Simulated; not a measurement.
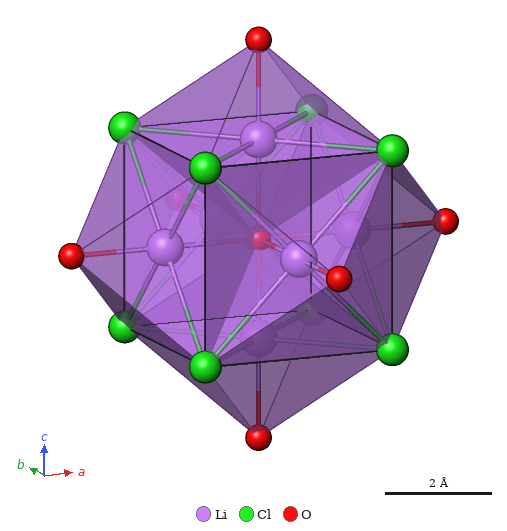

View slightly off an axis, drawn as a polyhedral model. The edges of the conventional unit cell are marked. Some neighbours outside the box are added.

Li3ClO, cubic antiperovskite, space group Pm-3m (No. 221), a = 3.849 Å, b = 3.849 Å, c = 3.849 Å, α = 90.00°, β = 90.00°, γ = 90.00°. The initial geometry was a structure listed in the Materials Project. Earlier steps of the study may have refined or changed the cell and positions. A calculation with the program used it as input.

This one geometry was computed with an electronic-structure code (DFT, plane waves, PAW) at three levels of theory: PBE, HSE06 and r2SCAN. It was relaxed beforehand with r2SCAN.

**Which level gives the highest pressure at this volume, and what does that say about its equilibrium volume?**

Highest: PBE (1.6 GPa), which points to the largest equilibrium volume. Lowest, with the smallest volume: HSE06 (-0.1 GPa) and r2SCAN (0.0 GPa). Levels within 0.5 GPa of each other can't be told apart.

**How does the band gap change with the level of theory?**

PBE: a gap of 4.89 eV, direct; r2SCAN: a gap of 5.61 eV, direct; HSE06: a gap of 6.43 eV, direct.

**Collect the results in a table.**

| level | cutoff (eV) | k-mesh of the run's cell | gap (eV) | pressure (GPa) |
| --- | --- | --- | --- | --- |
| PBE | 420 | 6×6×6 | 4.89 | 1.6 |
| HSE06 | 420 | 4×4×4 | 6.43 | -0.1 |
| r2SCAN | 500 | 6×6×6 | 5.61 | 0.0 |

Gaps are taken on the k-mesh, the band path or extra points of each run.

Wall time of the runs with 5 atoms in the input: PBE single point, 0.69 s; r2SCAN single point, 1.5 s; HSE06 single point, 14 s. They ran on 4 threads of Arm Neoverse V1. Launch command: `dft run input.yaml --threads 4 --pin off --max-ram 4608MiB --backend cpu --events-out ev --progress --plain --runs-dir out`. The times give a sense of scale, and aren't a controlled comparison. The hosts were shared, so the times are rough. The program was a development build.
